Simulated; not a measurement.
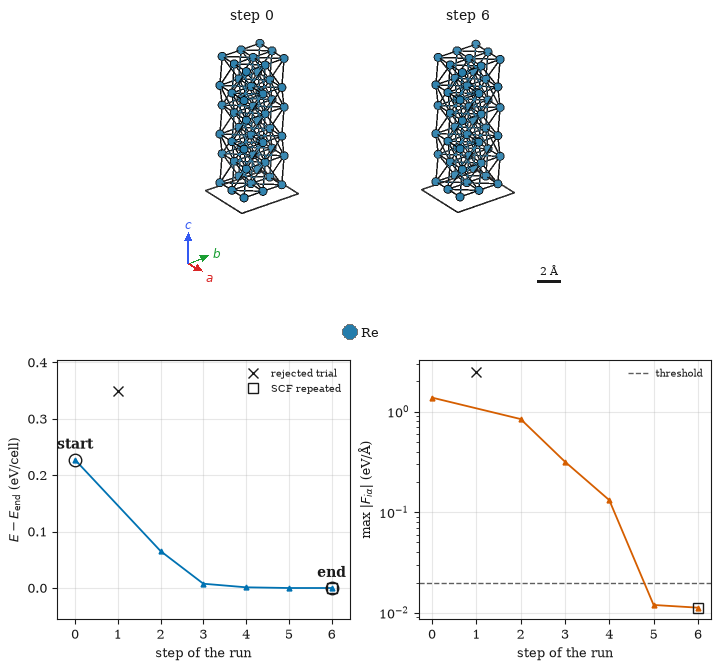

First and last geometry of a relaxation of a slab of composition Re, with the history of the run. Style: ball-and-stick. Shown: the 3 × 3 repeat of the cell, outlined in the plane, without the vacuum, slightly off an axis.

Level of theory: DFT PBE, scalar-relativistic, plane waves, PAW; settings changed.

Input
```yaml
crystal:
  lattice:
    - [2.7748241522, 0.0, 0.0]
    - [-1.3874120761, 2.4030682069, 0.0]
    - [0.0, 0.0, 26.2105595253]
  atoms:
    - { symbol: Re, position: [0.6666666667, 0.3333333333, 0.2861442158] }
    - { symbol: Re, position: [0.3333333333, 0.6666666667, 0.3716865295] }
    - { symbol: Re, position: [0.6666666667, 0.3333333333, 0.4572288432] }
    - { symbol: Re, position: [0.3333333333, 0.6666666667, 0.5427711568] }
    - { symbol: Re, position: [0.6666666667, 0.3333333333, 0.6283134705] }
    - { symbol: Re, position: [0.3333333333, 0.6666666667, 0.7138557842] }
basis:
  ecutwfc: 420
kpoints:
  mp_grid: { grid: [15, 15, 1] }
hamiltonian:
  xc: pbe
scf:
  occupations: { method: gaussian, width: 0.1 }
  mixing: { preconditioner: ldos }
output:
  forces: true
  eigenvalues: true
relax:
  adjacent_minimum: "off"
  f_tol: 0.02
  max_steps: 60
efield:
  axis: 3
  dipole_correction: true
  ramp_width: 0.04
```

Command:
```bash
dft run input.yaml --threads 4 --pin off --max-ram 8192MiB --backend cpu --events-out ev --progress --plain --runs-dir out
```

Read the history and describe the run.

It converged. The energy falls by 0.227 eV per cell of the calculation in 4 accepted moves (6 points after the start). The largest force component goes from 1.4 to 0.011 eV/Å. The line search rejected the trial step at point 1 of the run, counted from 0. 1 step only repeated the SCF at the same geometry. The largest moves relative to the structure's centre, 0.090 Å, are those of Re1 and Re6. Re6 goes along the normal (−c). The cell stays as it was. Among the contacts that change: Re1–Re2 2.756 → 2.641 Å, Re2–Re3 2.756 → 2.831 Å, Re3–Re4 2.756 → 2.692 Å. Cost: 52 s on 4 threads of Arm Neoverse V1, with other jobs on the host, peak memory 0.56 GiB.
